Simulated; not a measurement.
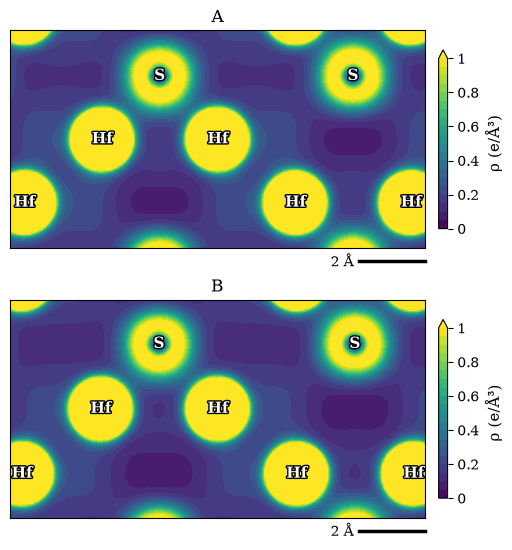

Hf₂S. The valence pseudo-density of two cells that differ in size and shape, on the (110) plane of each (indices in the axes of the calculation cell), at one length scale and on one colour scale; one has 18.4 and the other 19.6 Å³ an atom.

Theory: DFT PBE, scalar-relativistic, plane waves, PAW.

Core electrons are frozen (PAW), and the valence fields are smoothed inside the atomic spheres.

Question: Which panel shows the smaller cell, and what does the compression change?

Answer: Panel A is the smaller cell, by 6 % in volume. From the larger cell to the smaller, the shortest Hf–Hf contact goes from 3.08 to 3.02 Å, and the density at its midpoint from 0.21 to 0.22 e/Å³; Hf–S goes from 2.63 to 2.58 Å, and the density at its midpoint from 0.35 to 0.38 e/Å³; the pressure goes from 0.0 to 9 GPa.

Cost: of two timed runs behind this, the shorter took 2 min of wall time and the longer 3.2 min, on one thread of Intel Xeon Platinum 8175M (Skylake/Cascade Lake) or Intel Xeon Platinum 8259CL (Skylake/Cascade Lake). Shared hosts; development build.
